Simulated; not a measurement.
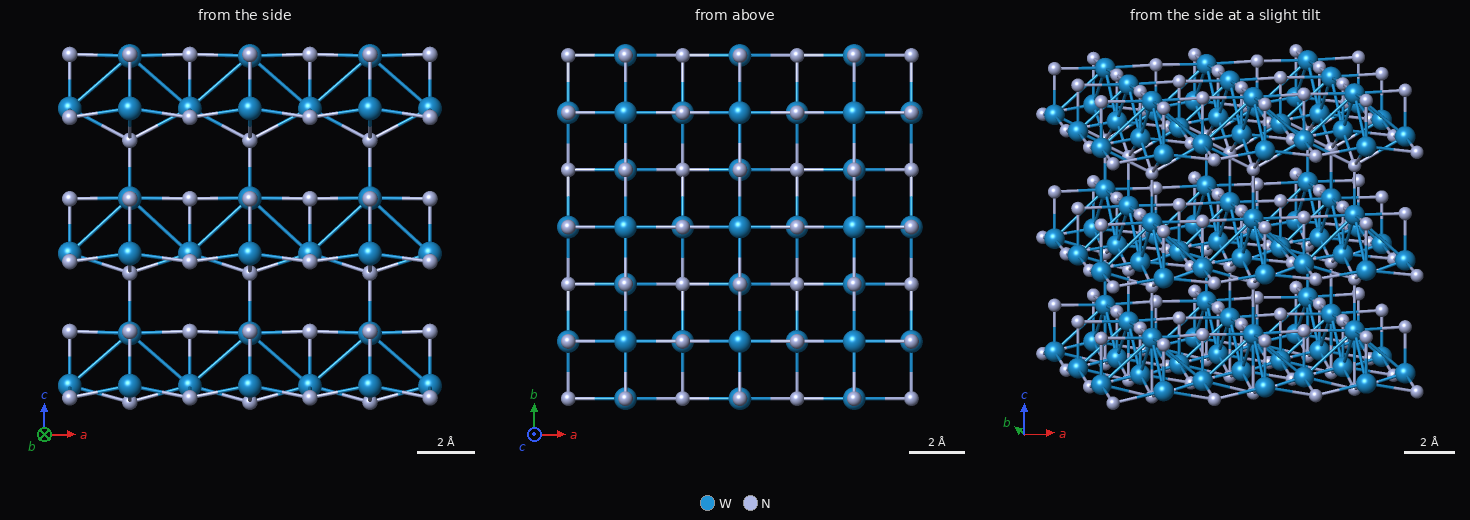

A ball-and-stick picture of a periodic slab, seen from the side, from above and from the side at a slight tilt. The surface normal points up in side views; the vacuum is left out. 3×3 cells are drawn in the plane, with atoms at the edges repeated.

The cell holds 9 W, 12 N. The slab was cut from bulk W3N4 (Pm-3m).

> Give the termination of both faces.

The top face ends in N and W, the bottom face in N. The faces differ, so the slab can carry a dipole.

> Give the thickness from the bottom atom to the top atom.

About 12 Å from the lowest to the highest atom.

> Give the Miller indices of the face.

(1 0 0).

Starting structure: a structure as deposited in the Crystallography Open Database, from which, or from its relaxed cell, a slab was cut. The atoms were relaxed in a fixed cell with the program, DFT PBE, scalar-relativistic, plane waves, PAW.

Timing: the PBE relaxation behind this (21 atoms in its input) took 5.7 min on 2 threads of AMD EPYC 9R45 (Zen 5), with a peak memory of 1.3 GiB. The host was shared with other jobs. The program was a development build.
